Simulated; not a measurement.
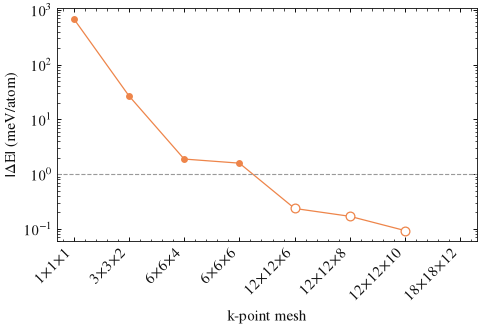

Convergence test: the k-point mesh is varied and all else is held.
AlNi₂ (P-3m1, 6 atoms in the cell); DFT PBEsol, scalar-relativistic, plane waves, PAW; cutoff 420 eV, Gaussian smearing of 0.1 eV, no spin polarisation.
ΔE is the free energy less its value at the densest setting, 18×18×12.
Dashed lines or grey bands mark the tolerance: 1 meV/atom.
On logarithmic panels, open markers lie below the reference value and filled ones above.

Question: From which setting is the free energy converged to 1 meV/atom?

Answer: The free energy is within 1 meV/atom of the densest setting's value from 12×12×6 on. It is off by 690 meV/atom at 1×1×1, 1.9 meV/atom at 6×6×4 and 1.6 meV/atom at 6×6×6. The system is metallic at this level.

Cost: 8 timed runs behind this (PBEsol single point; inputs of 6 atoms) took 2.1 s to 2.1 min of wall time each (median 21 s), on one thread of Arm Neoverse N1 or Intel Xeon at 2.5 GHz (Skylake/Cascade Lake). The hosts were shared, and the program was a development build.
